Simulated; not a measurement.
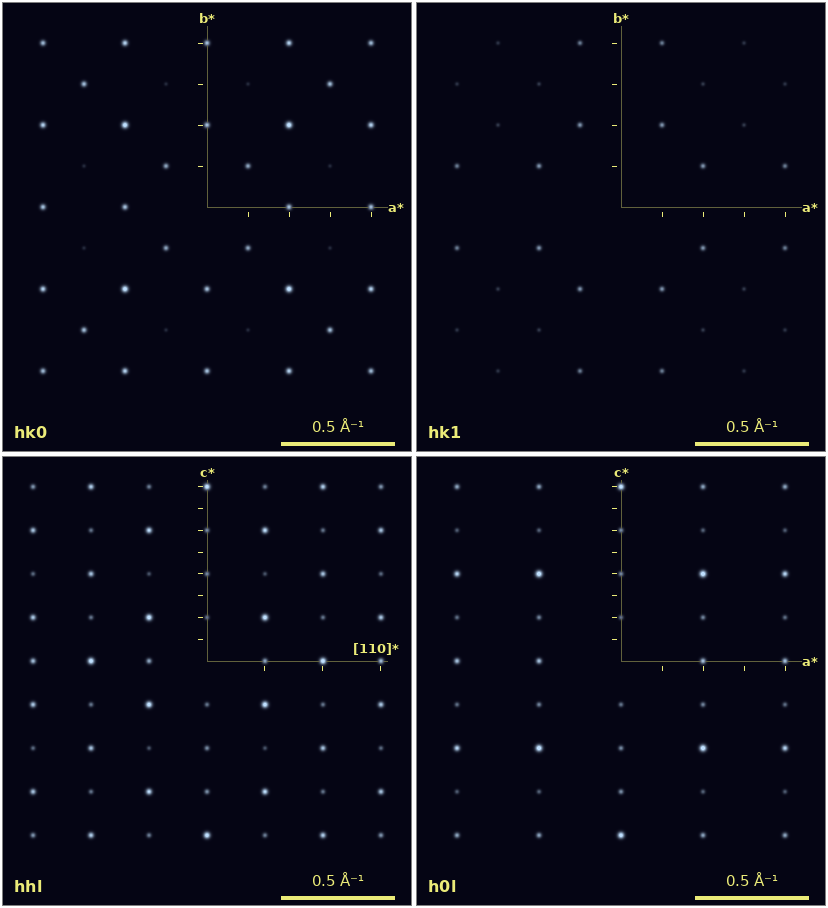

Simulated precession-type sections (X-rays; kinematic intensities, B = 0.5 Å²). The ticks mark integer indices of the conventional cell.

Q: What cell do the layers give?

A: a* = 0.182, b* = 0.182, c* = 0.096 Å⁻¹; the cell is tetragonal with a = 5.51 Å, c = 10.37 Å.

Q: Which reflection conditions do the layers show?

A: Reflections are present only under these conditions. hkl: h + k + l = 2n; hk0: h + k = 2n; h0l: h = 2n, l = 2n; hhl: l = 2n; h00: h = 2n; 00l: l = 2n. The lattice is body-centred (I).

Q: Which space groups fit?

A: The intensities have Laue symmetry 4/mmm (the hk0 layer shows 4mm, hk1 shows 4mm). With these conditions the candidates are I4cm (No. 108), I-4c2 (No. 120), I4/mcm (No. 140). Diffraction geometry alone does not choose among them; the structure has I4/mcm. The compound is CaCuF4. Structure: the end point of a relaxation with DFT, PAW plane waves, pbe.

The run behind this (12 atoms in its input) took 58 s of wall time on 2 threads of AMD EPYC 9R14 (Zen 4). The command was `dft run input.yaml --threads 2 --pin off --max-ram 3584MiB --backend cpu --events-out ev --progress --plain --runs-dir out`. The host was shared, and the program was a development build.
